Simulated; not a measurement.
**Run report: Ta₂Si, geometry relaxation (part 1 of 2)**

System: Ta₂Si (I4/mcm, 6 atoms in the cell).
Method: DFT PBEsol, scalar-relativistic, plane waves, PAW, no spin polarisation.

The structure derives from a Materials Project entry. Figures and captions count atoms from 1; the log counts them from 0 in places.

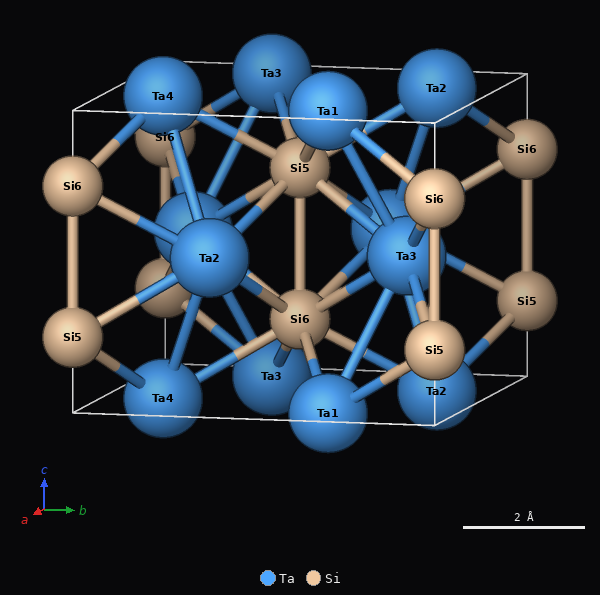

The input geometry (ball-and-stick view of the cell 2 times as large as that of the calculation, set on its symmetry axes, seen slightly off an axis; atoms are numbered from 1 in the order of the input). An atom can appear more than once, as a periodic image.

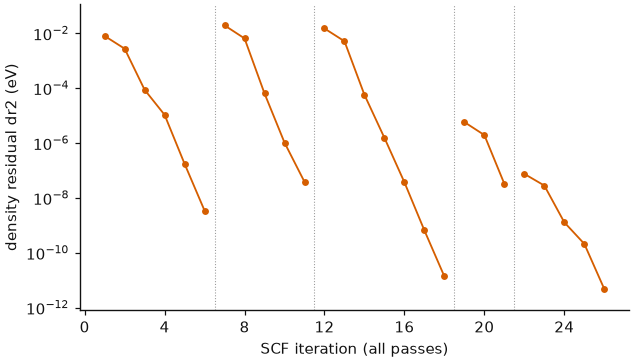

Convergence of the self-consistent field: density residual dr2 against the SCF iteration. The dotted lines part the SCF passes of the relaxation: geometry steps, rejected trials and re-solves on a re-selected basis. The 5 passes take 3 to 7 iterations each, 26 in all.

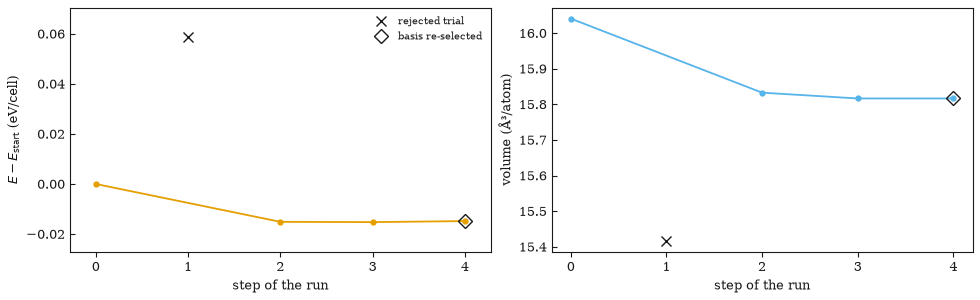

Progress of the relaxation, step by step (the first geometry is step 0 here and step 1 in the log).

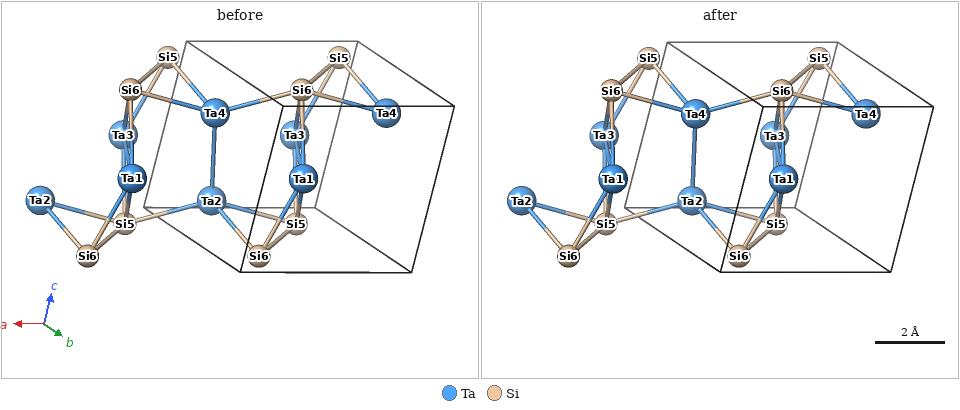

Before (left) and after (right) the relaxation, at one scale (ball-and-stick view of the cell of the calculation, repeated 2 × 1 × 1, seen at an oblique angle). Over 3 geometry steps the energy falls by 15.2 meV per cell of the calculation. Largest force component: 0.043 eV/Å at the start, 0.0011 eV/Å at the end. The pressure goes from −3.11 to −0.01 GPa. The line search rejected the trial step at point 1 (counted from 0) and went back. The largest moves relative to the cell, 0.005 Å, are those of Ta1, Ta2, Ta3 and Ta4. Si stays in place. The volume changes by −1.4 %, with a = b = c 5.044 → 5.018 Å (−0.5 %), α 104.5° → 104.6°, β 104.5° → 104.6°, γ 120.0° → 119.7°. Among the contacts that change: Ta1–Ta3 2.857 → 2.830 Å, Ta1–Si5 2.632 → 2.620 Å. The space group stays I4/mcm (No. 140). A last SCF at the same geometry on a re-selected plane-wave basis shifts the energy by +0.4 meV per cell of the calculation. (Atoms are counted from 1 in the order of the input.)

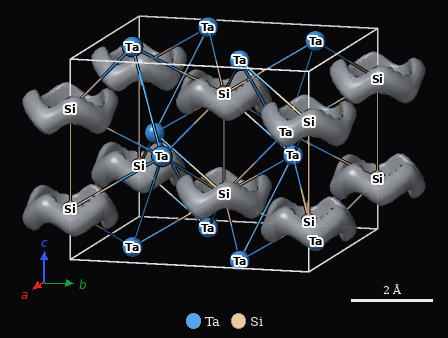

Isosurface of the ELF at 0.7 (grey), seen slightly off an axis. Only the valence region is drawn (cores and ρ < 0.01 e/Å³ removed). Sticks mark near contacts. The outline is the cell set on symmetry axes. Values along some short contacts: Si–Si (2.52 Å): the ELF peaks at about 0.65 between the atoms. Ta–Si (2.62 Å): the ELF is about 0.30 at the midpoint. The plotted fields are those of the smooth pseudo-waves, so they aren't physical inside the PAW spheres.

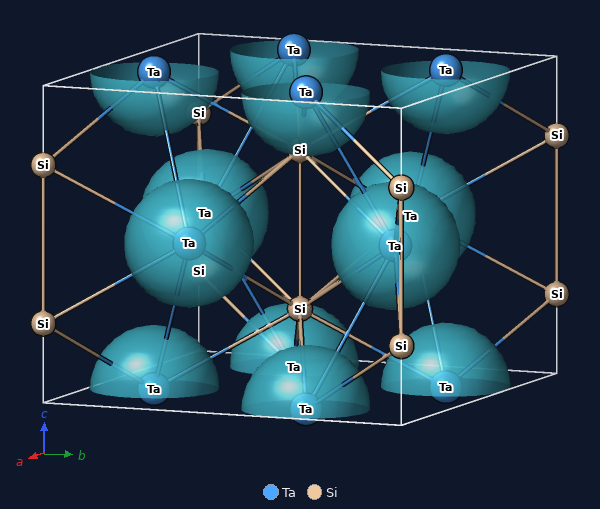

Isosurface of the valence pseudo-density at 0.6 e/Å³ (cyan), seen slightly off an axis. Sticks mark near contacts. The outline is the cell set on symmetry axes. At this value the density breaks into separate islands; it holds about 60 % of the electrons treated as valence (semicore included). It is pinched off along the Si–Si (2.52 Å), Ta–Si (2.62 Å), Ta–Ta (2.83 Å) and Ta–Ta (2.94 Å) contacts. On the grid the lowest density along these lines, outside the cores, is 0.39 e/Å³ (Si–Si, 2.52 Å), 0.36 e/Å³ (Ta–Si, 2.62 Å), 0.32 e/Å³ (Ta–Ta, 2.83 Å) and 0.3 e/Å³ (Ta–Ta, 2.94 Å).

These pictures come from the run below.

## Input file
```yaml
crystal:
  lattice:
    - [-3.0877629443, 3.0877629443, 2.5236412193]
    - [3.0877629443, -3.0877629443, 2.5236412193]
    - [3.0877629443, 3.0877629443, -2.5236412193]
  atoms:
    - { symbol: Ta, position: [0.66359321, 0.83640679, 0.5] }
    - { symbol: Ta, position: [0.83640679, 0.33640679, 0.17281358] }
    - { symbol: Ta, position: [0.33640679, 0.16359321, 0.5] }
    - { symbol: Ta, position: [0.16359321, 0.66359321, 0.82718642] }
    - { symbol: Si, position: [0.25, 0.25, 0.0] }
    - { symbol: Si, position: [0.75, 0.75, 0.0] }
basis:
  ecutwfc: 420
kpoints:
  mp_grid: { grid: [10, 10, 10] }
hamiltonian:
  xc: pbesol
scf:
  occupations: { method: gaussian, width: 0.1 }
output:
  forces: true
  stress: true
  eigenvalues: true
  write_density: true
  write_potential: true
  elf: true
  volumetric_format: npy
relax:
  adjacent_minimum: "off"
  f_tol: 0.005
  max_steps: 80
  cell: { stress_tol: 0.05 }
```

Run as:
```bash
dft run input.yaml --threads 2 --pin off --max-ram 5120MiB --backend cpu --events-out ev --progress --plain --runs-dir out
```

## What the program printed
```
Engine: dft, x86_64-unknown-linux-gnu
Pseudopotentials: kind: paw
Pseudopotential: Ta, paw, valence charge 13, recommended cutoff 420 eV (normal), Ta.paw
Pseudopotential: Si, paw, valence charge 4, recommended cutoff 420 eV (normal), Si.paw
Functional definition: PBEsol
  exchange = pbesol_x
  correlation = pbesol_c
Crystal: 6 atoms, lattice volume = 96.244 Å³
Basis set: ecut = 420 eV, 1945 PW (Γ), exchange–correlation on 72×72×72 points (8 copies of the dense FFT grid, shifted against one another)
Bands: 36, of which v1, the nominal top of the filled ones, is band 30 counted from 1 (29 counted from 0)
Symmetry: 16 space group operations
Space group: I4/mcm (ITA 140), of the structure as read, at distance tolerance 4.6e-5 Å
k-points: 102 of 1000
Non-local potential: Ta, projectors of the file, l = 0: 3, l = 1: 2, l = 2: 2, l = 3: 1
Non-local potential: Si, projectors of the file, l = 0: 2, l = 1: 2, l = 2: 2
PAW form: soft (Blöchl's): semilocal exchange-correlation on the pseudo side does not see the compensation charge
PAW frozen core: Ta, regenerated for the run's functional, and the local potential with it (the file was generated under x = pbe(κ = 0.804, μ = 0.2195149727645171), c = pbe(β = 0.06672455060314922))
PAW frozen core: Si, regenerated for the run's functional, and the local potential with it (the file was generated under x = pbe(κ = 0.804, μ = 0.2195149727645171), c = pbe(β = 0.06672455060314922))
PAW one-centre angular grid: Ta, 590 points (default); XC on 64 Gauss nodes
PAW one-centre angular grid: Si, 110 points (default); XC on 64 Gauss nodes
Initial density: superposition of atomic densities (neutral atoms: chi_scale 0, normalization atom), corrected by the library's trained network
Initial wavefunctions: pseudopotential atomic-orbital guess
Functional: x = pbesol(κ = 0.804, μ = 0.12345679012345678), c = pbesol(β = 0.046)
SCF iter   1: F=—  HF=-40472.615046 eV  |F-HF|=—  |Δ(HF+E_count)|=         —  Δρ=3.45e-3  dr2=8.05e-3  ethr=1.77e-3  ⟨swp⟩=5.6  Hψ=15482  notcnv=0
preconditioner: auto → Kerker (q_TF=auto, 2.522 Å⁻¹)  [metal: Δε(μ)=0.017 eV  Ē_g=5.434 eV  σ=0.100 eV  W_gap=0.09  n_scr=18 (ndim 8)  ℏωp=20.0 eV  f_vac=0.000  D(μ)=3.14/eV (n_scr^D=16)]
SCF iter   2: F=—  HF=-40472.614045 eV  |F-HF|=—  |Δ(HF+E_count)|=   1.00e-3  Δρ=2.08e-3  dr2=2.77e-3  ethr=1.34e-5  ⟨swp⟩=2.2  Hψ=6263  notcnv=0  defer=1
SCF iter   3: F=—  HF=-40472.613667 eV  |F-HF|=—  |Δ(HF+E_count)|=   3.79e-4  Δρ=2.52e-4  dr2=8.78e-5  ethr=4.61e-6  ⟨swp⟩=2.0  Hψ=4980  notcnv=0  defer=1
SCF iter   4: F=—  HF=-40472.613653 eV  |F-HF|=—  |Δ(HF+E_count)|=   1.36e-5  Δρ=9.58e-5  dr2=1.07e-5  ethr=1.46e-7  ⟨swp⟩=2.0  Hψ=4892  notcnv=0  defer=1
SCF iter   5: F=—  HF=-40472.613651 eV  |F-HF|=—  |Δ(HF+E_count)|=   2.39e-6  Δρ=1.20e-5  dr2=1.75e-7  ethr=1.78e-8  ⟨swp⟩=2.0  Hψ=5015  notcnv=0  defer=1
SCF iter   6: F=-40472.613651 eV  HF=-40472.613651 eV  |F-HF|=1.29e-9  |Δ(HF+E_count)|=   2.87e-8  Δρ=2.02e-6  dr2=3.44e-9  ethr=1.67e-10  ⟨swp⟩=12.8  Hψ=25445  notcnv=0
SCF 1 converged in 6 iterations: F = -40472.613651 eV  dr2 = 3.44e-9
  greatest PAW one-centre occupation: 1.000 electrons in one spin orbital (limit 2), on the Ta atom at site 3 (counted from 0), in its partial waves of l = 0
relax step   1: F+E_penalty+E_count = -40472.61365072 eV  Δ(F+E_penalty+E_count) = +0.000e0 eV  max|allowed force component| = 4.257e-2 eV/Å  Δτ_max = 0.0000 Å  P = -3.107 GPa  Ω = 96.244 Å³  (6 SCF iters, dr2 threshold 1.00e-7 eV, accepted)
Crystal: 6 atoms, lattice volume = 92.504 Å³
Basis set: ecut = 420 eV, 1833 PW (Γ), exchange–correlation on 72×72×72 points (8 copies of the dense FFT grid, shifted against one another)
Initial density: handed on by an earlier stage of this run
Initial wavefunctions: those handed on with the density
iter 1 solved again at ethr=3.10e-5 eV; its pass at ethr=3.10e-3 eV (dr2=1.86e-2 eV) is discarded
SCF iter   1: F=—  HF=-40472.559727 eV  |F-HF|=—  |Δ(HF+E_count)|=         —  Δρ=4.46e-3  dr2=1.96e-2  ethr=3.10e-5  ⟨swp⟩=1.1  Hψ=19442  notcnv=0
preconditioner: auto → Kerker (q_TF=auto, 2.538 Å⁻¹)  [metal: Δε(μ)=0.009 eV  Ē_g=5.574 eV  σ=0.100 eV  W_gap=0.05  n_scr=18 (ndim 8)  ℏωp=20.4 eV  f_vac=0.000  D(μ)=3.47/eV (n_scr^D=18)]
SCF iter   2: F=—  HF=-40472.556641 eV  |F-HF|=—  |Δ(HF+E_count)|=   3.09e-3  Δρ=2.52e-3  dr2=6.56e-3  ethr=3.10e-5  ⟨swp⟩=1.0  Hψ=3672  notcnv=0
SCF iter   3: F=—  HF=-40472.554978 eV  |F-HF|=—  |Δ(HF+E_count)|=   1.66e-3  Δρ=2.66e-4  dr2=6.43e-5  ethr=1.09e-5  ⟨swp⟩=2.0  Hψ=4659  notcnv=0
SCF iter   4: F=—  HF=-40472.554969 eV  |F-HF|=—  |Δ(HF+E_count)|=   9.41e-6  Δρ=3.54e-5  dr2=1.04e-6  ethr=1.07e-7  ⟨swp⟩=2.3  Hψ=5710  notcnv=0
SCF iter   5: F=-40472.554969 eV  HF=-40472.554969 eV  |F-HF|=1.32e-8  |Δ(HF+E_count)|=   9.26e-8  Δρ=7.03e-6  dr2=3.85e-8  ethr=1.00e-9  ⟨swp⟩=11.3  Hψ=27525  notcnv=0
SCF 2 converged in 5 iterations: F = -40472.554969 eV  dr2 = 3.85e-8
relax step   2: F+E_penalty+E_count = -40472.55496861 eV  Δ(F+E_penalty+E_count) = +5.868e-2 eV  max|allowed force component| = 3.835e-1 eV/Å  Δτ_max = 0.0335 Å  P = +5.944 GPa  Ω = 92.504 Å³  energy of the carried Pulay correction = +1.247e-3 eV  (5 SCF iters, dr2 threshold 6.00e-7 eV, rejected (line search))
Crystal: 6 atoms, lattice volume = 94.997 Å³
Basis set: ecut = 420 eV, 1881 PW (Γ), exchange–correlation on 72×72×72 points (8 copies of the dense FFT grid, shifted against one another)
iter 1 solved again at ethr=2.62e-5 eV; its pass at ethr=3.10e-3 eV (dr2=1.57e-2 eV) is discarded
SCF iter   1: F=—  HF=-40472.632421 eV  |F-HF|=—  |Δ(HF+E_count)|=         —  Δρ=3.61e-3  dr2=1.51e-2  ethr=2.62e-5  ⟨swp⟩=1.1  Hψ=19139  notcnv=0
preconditioner: auto → Kerker (q_TF=auto, 2.527 Å⁻¹)  [metal: Δε(μ)=0.014 eV  Ē_g=5.492 eV  σ=0.100 eV  W_gap=0.08  n_scr=18 (ndim 8)  ℏωp=20.2 eV  f_vac=0.000  D(μ)=3.16/eV (n_scr^D=16)]
SCF iter   2: F=—  HF=-40472.630102 eV  |F-HF|=—  |Δ(HF+E_count)|=   2.32e-3  Δρ=2.06e-3  dr2=5.17e-3  ethr=2.51e-5  ⟨swp⟩=1.0  Hψ=3674  notcnv=0
SCF iter   3: F=—  HF=-40472.628783 eV  |F-HF|=—  |Δ(HF+E_count)|=   1.32e-3  Δρ=2.26e-4  dr2=5.73e-5  ethr=8.62e-6  ⟨swp⟩=2.0  Hψ=4679  notcnv=0
SCF iter   4: F=—  HF=-40472.628774 eV  |F-HF|=—  |Δ(HF+E_count)|=   8.48e-6  Δρ=4.09e-5  dr2=1.55e-6  ethr=9.54e-8  ⟨swp⟩=2.1  Hψ=5224  notcnv=0
SCF iter   5: F=—  HF=-40472.628774 eV  |F-HF|=—  |Δ(HF+E_count)|=   1.89e-7  Δρ=6.74e-6  dr2=3.71e-8  ethr=2.59e-9  ⟨swp⟩=2.0  Hψ=5180  notcnv=0
SCF iter   6: F=—  HF=-40472.628774 eV  |F-HF|=—  |Δ(HF+E_count)|=   6.61e-9  Δρ=1.03e-6  dr2=6.52e-10  ethr=6.18e-11  ⟨swp⟩=2.2  Hψ=5496  notcnv=0
SCF iter   7: F=-40472.628774 eV  HF=-40472.628774 eV  |F-HF|=2.18e-11  |Δ(HF+E_count)|=  5.09e-11  Δρ=1.43e-7  dr2=1.37e-11  ethr=1.00e-12  ⟨swp⟩=7.5  Hψ=19527  notcnv=0
SCF 3 converged in 7 iterations: F = -40472.628774 eV  dr2 = 1.37e-11
  greatest PAW one-centre occupation: 1.000 electrons in one spin orbital (limit 2), on the Ta atom at site 2 (counted from 0), in its partial waves of l = 0
```
